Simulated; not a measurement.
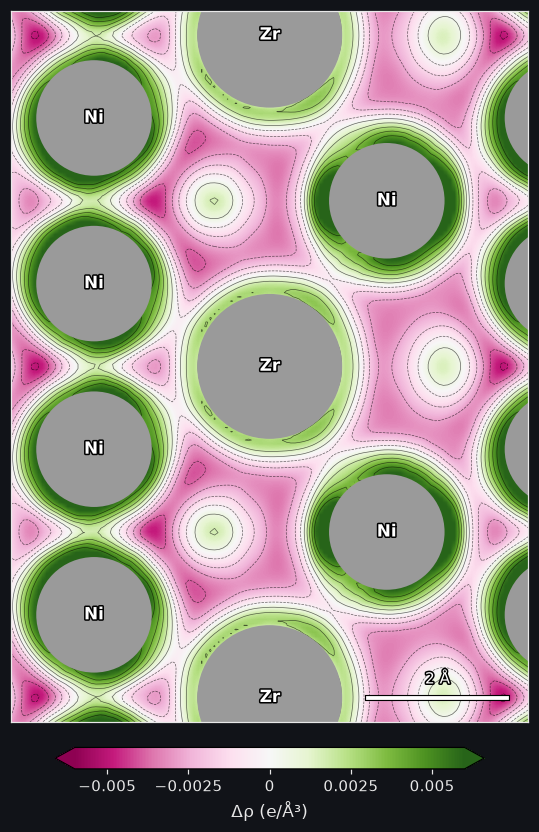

ZrNi5: difference of two self-consistent densities at the same geometry, ρ(LDA) − ρ(PBE), on the (110) plane of the conventional cell. Grey discs cover the cores, where the PAW densities can't be compared. Cores are masked to 1.0 Å (Zr) and 0.8 Å (Ni).

Space group F-43m; not relaxed (largest force 0.4 eV/Å); spin-polarised.

Both runs: unnamed code, scalar-relativistic, plane waves and PAW, same cutoff, k-points and PAW files (made with PBE).

### What differs between the two levels of theory?

Against PBE, and outside the masked cores, the largest gain lies at the edge of the masked core of Ni, and the largest loss, 0.005 e/Å³, lies 1.5 Å from a nickel nucleus.
- Bader charges are Zr +1.58 and Ni −0.35 to −0.19 e with PBE and Zr +1.54 and Ni −0.34 to −0.20 e with LDA. Among metals such charges hang on how the charge between the atoms is shared out.
- At this volume the pressure is 0 GPa with PBE and −14 GPa with LDA.
- The integrated |spin density| goes from 0.9 to 0.7 μB in the cell of the calculation, and part of the map comes from this change.

Run times: 2 min (LDA) and 2.4 min (base cell), on 2 threads of Arm Neoverse N1, with other jobs on the host.
